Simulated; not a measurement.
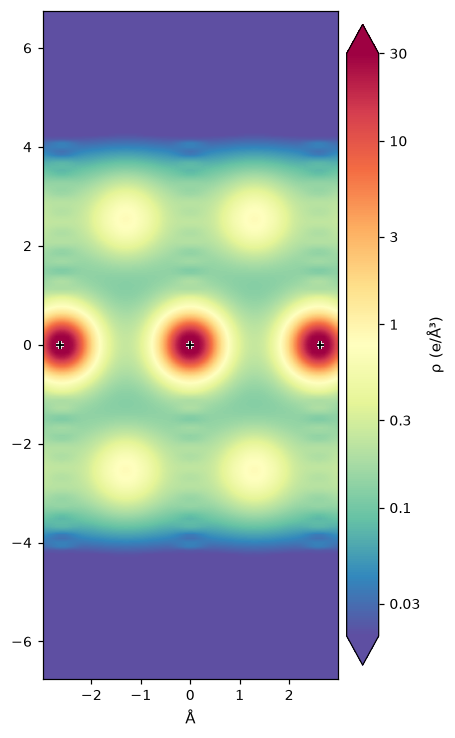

The valence electron density on a plane through atoms (crosses mark nuclei in the plane).

Method: DFT PBE, scalar-relativistic, plane waves, PAW.

Candidates:
A. LaS, a = 5.88 Å, b = 5.88 Å, c = 5.88 Å, α = 90.00°, β = 90.00°, γ = 90.00°. Space group Fm-3m; computed without spin polarisation.
B. Zn (slab), a = 2.63 Å, b = 2.63 Å, c = 20.11 Å, α = 90.00°, β = 90.00°, γ = 120.00°. 

Which candidate gave the map?

Candidate B: Zn on the (11̄0) plane of the calculation cell, a cut from vacuum to vacuum, which holds Zn. Zn–Zn (2.63 Å): the density is about 0.25 e/Å³ at the midpoint.

Timing: of two timed runs behind this (PBE single point), the shorter needed 10 s of wall time and the longer 11 s, on one thread of Arm Neoverse V1. Shared hosts; development build.
